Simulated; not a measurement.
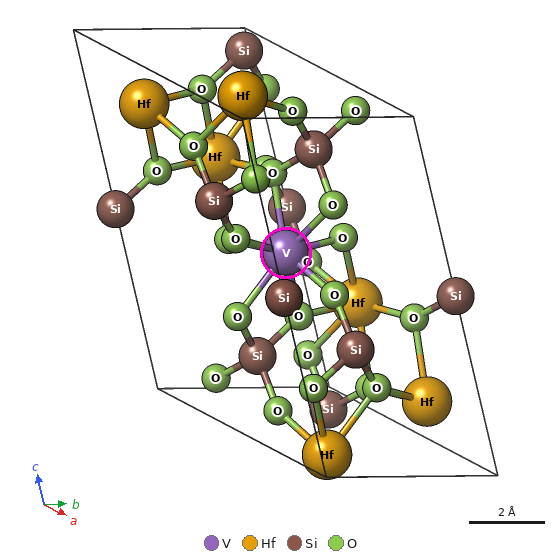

Ball-and-stick representation of a periodic structure, projected from a general direction. The frame is the supercell; atoms at its boundary are shown with their periodic copies. The host is HfSiO4, in a cell of 36 sites, and the cell is neutral. A ring marks the defect's site.

### Describe the defect.

Vanadium on a hafnium site (a substitutional impurity). It is bonded to eight O at about 2.1 Å. Some metal-metal contacts may not be counted.

Level of theory: DFT PBE, scalar-relativistic, plane waves, PAW. Settings were an energy cutoff of 420 eV, k-point mesh 2×2×2, Gaussian smearing of 0.02 eV, collinear spins.

### Does the cell have a net magnetic moment?

Yes, a net moment of 1.0 μB per cell in this solution.

The atoms were relaxed in the host's cell with DFT PBE, scalar-relativistic, plane waves, PAW.

Timing: the PBE relaxation behind this (36 atoms in its input) took 52 s of wall time on 8 threads of Arm Neoverse V1, with a peak memory of 2.5 GiB. The machine was shared, and the program was a development build.
